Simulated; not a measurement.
The calculation's input:

```
crystal:
  lattice:
    - [2.0327141219, 1.1735880455, 3.7165943]
    - [-2.0327141219, 1.1735880455, 3.7165943]
    - [0.0, -2.3471760909, 3.7165943]
  atoms:
    - { symbol: Sb, position: [0.22909841, 0.22909841, 0.22909841] }
    - { symbol: As, position: [0.77089959, 0.77089959, 0.77089959] }
basis:
  ecutwfc: 420
kpoints:
  mp_grid: { grid: [12, 12, 12] }
hamiltonian:
  xc: pbesol
scf:
  occupations: { method: gaussian, width: 0.1 }
output:
  forces: true
  stress: true
  eigenvalues: true
  write_density: true
  write_potential: true
  elf: true
  volumetric_format: npy
relax:
  adjacent_minimum: "off"
  f_tol: 0.005
  max_steps: 80
  cell: { stress_tol: 0.05 }
```

Run with:

```sh
dft run input.yaml --threads 1 --pin off --max-ram 2560MiB --backend cpu --events-out ev --progress --plain --runs-dir out
```

Below, planes, directions and counts refer to the conventional cell (a = 4.06 Å, b = 4.06 Å, c = 10.52 Å, α = 90.00°, β = 90.00°, γ = 120.00°).

The fields are those of the run's last geometry, not of the input's.

Space group R3m; a structure from a database of computed crystals, not necessarily the ambient phase.

The calculation used DFT PBEsol, scalar-relativistic, plane waves, PAW.

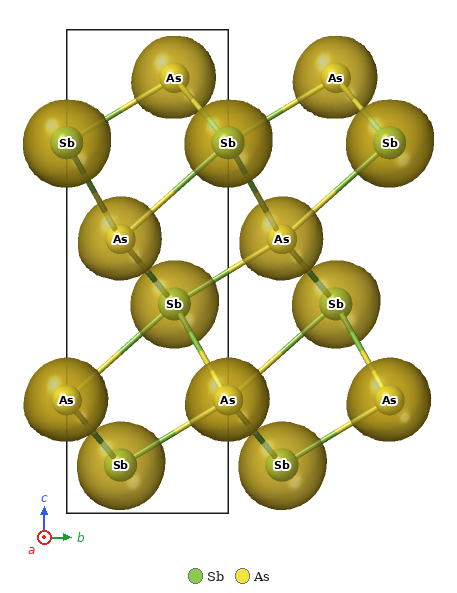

SbAs. Isosurface of the valence charge density (pseudo) at 0.6 e/Å³ (yellow), seen along the a axis. Sticks mark near contacts.

In a PAW calculation such maps are meaningful between the atoms, not at the nuclei.

### Which contacts does the surface bridge?

At this value the density breaks into separate islands; it holds about 75 % of the electrons treated as valence (semicore included). It bridges none of the near contacts. It is pinched off along the sampled Sb–As (2.73 Å) and Sb–As (3.14 Å) contacts. On the grid the lowest density along these lines, outside the cores, is 0.4 e/Å³ (Sb–As, 2.73 Å) and 0.19 e/Å³ (Sb–As, 3.14 Å).

### Metal or insulator at this level of theory?

It has no gap at the Fermi level in this calculation.

Run time: a run of the PBEsol cell relaxation behind this (2 atoms in its input) took 4.7 min (wall time) on one thread of Intel Xeon at 2.5 GHz (Skylake/Cascade Lake), with a peak memory of 0.54 GiB. The host was shared, and the program was a development build.
